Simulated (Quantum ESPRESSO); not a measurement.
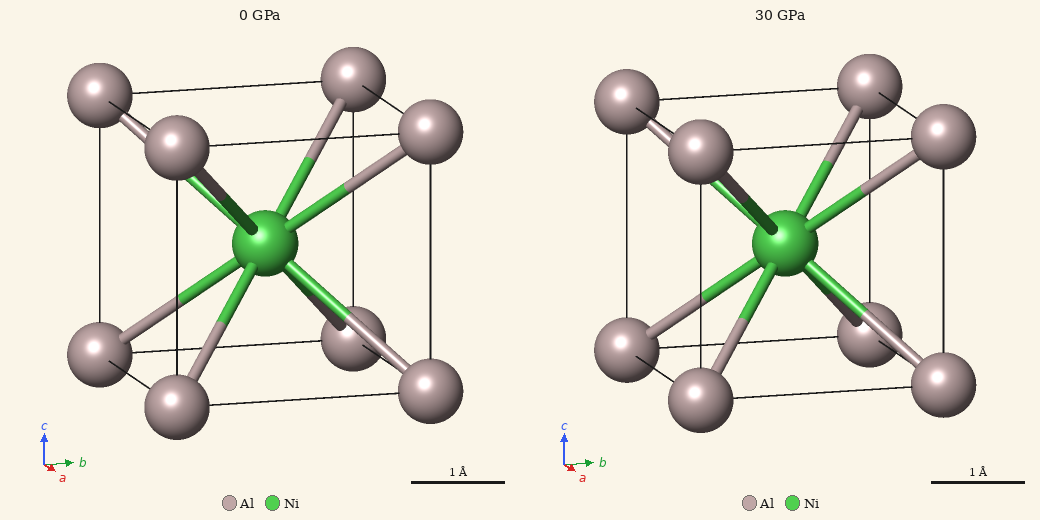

AlNi, caesium chloride (CsCl, B2) type, space group Pm-3m (No. 221), relaxed (cell and atoms) under a series of hydrostatic pressures; the conventional cell is drawn at the lowest and the highest, to one scale (sticks follow a distance rule). The start was a structure as deposited in the Crystallography Open Database.

Alike in all runs: Quantum ESPRESSO 7.5; functional PBEsol; potentials GBRV 1.5 PBEsol; cutoff 707 eV; k mesh 9 × 9 × 9 on the run's cell of 2 atoms; occupations fermi-dirac, width 0.05 eV; collinear spin, ferromagnetic start; no spin-orbit coupling.

```tsv
pressure (GPa)	volume (Å³/atom)	a (Å)
0.0	11.718	2.862
2.0	11.587	2.851
5.0	11.404	2.836
10.0	11.129	2.813
20.0	?	?
30.0	10.287	2.740
```

Fit a third-order Birch-Murnaghan equation to the rows given and use it to fill in the volume that is left out.

The fit gives V0 = 11.72 Å³/atom, B0 = 174 GPa and B0′ = 4.3, which puts the volume at 20.0 GPa at 10.67 Å³/atom. The run gave volume 10.667 Å³/atom; a 2.774 Å.

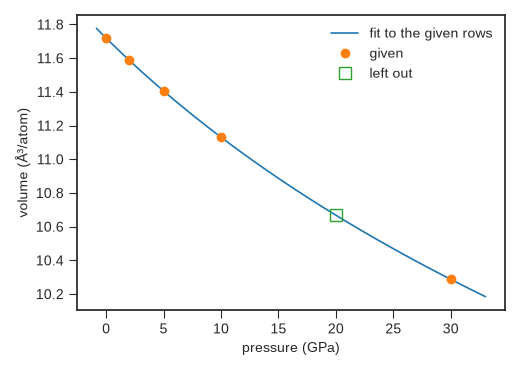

Volume against pressure, with the fit. The structure was kept in its own symmetry, so a change to another phase within this range wouldn't be seen.

Run times: 6 timed runs behind this (PBEsol cell relaxation; inputs of 2 atoms) took 57 to 64 s of wall time each (median 61 s), on 2 MPI ranks of Arm Neoverse V2. Launch command: `OMP_NUM_THREADS=1 mpirun -n 2 pw.x -nk 2 -in pw.in > pw.out`. The hosts were shared, so the times are rough.
